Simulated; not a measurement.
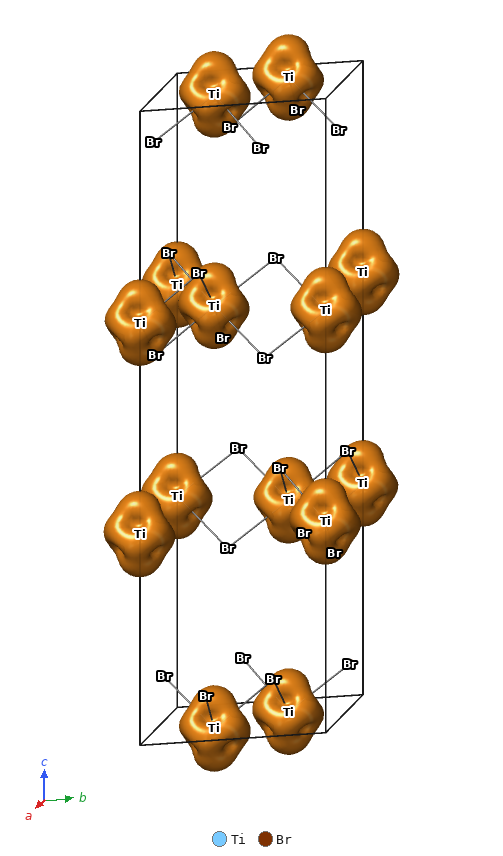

Figure 1: TiBr$_{3}$. Isosurface of the magnetisation density (up minus down) at +0.03 e/Å³ (orange), seen slightly off an axis. Sticks mark near contacts.

Space group R-3; a structure taken from a database or generated by program, which may or may not match a known phase; spin-polarised.

All numbers below come from DFT PBE, scalar-relativistic, plane waves, PAW.

In a PAW calculation such maps are meaningful between the atoms, not at the nuclei.

> Which atoms carry the moments, and with what signs?

The largest spin moments sit on Ti: +0.8 μB (×6) in one cell of 24 atoms: parallel moments (a ferromagnetic arrangement) in this solution. The cell of the calculation (8 atoms) carries 2.0 μB of net spin moment.

Cost: a run of the PBE cell relaxation behind this (8 atoms in its input) took 15 min of wall time on one thread of Arm Neoverse V2, with a peak memory of 0.96 GiB. The host was shared with other jobs. The program was a development build.
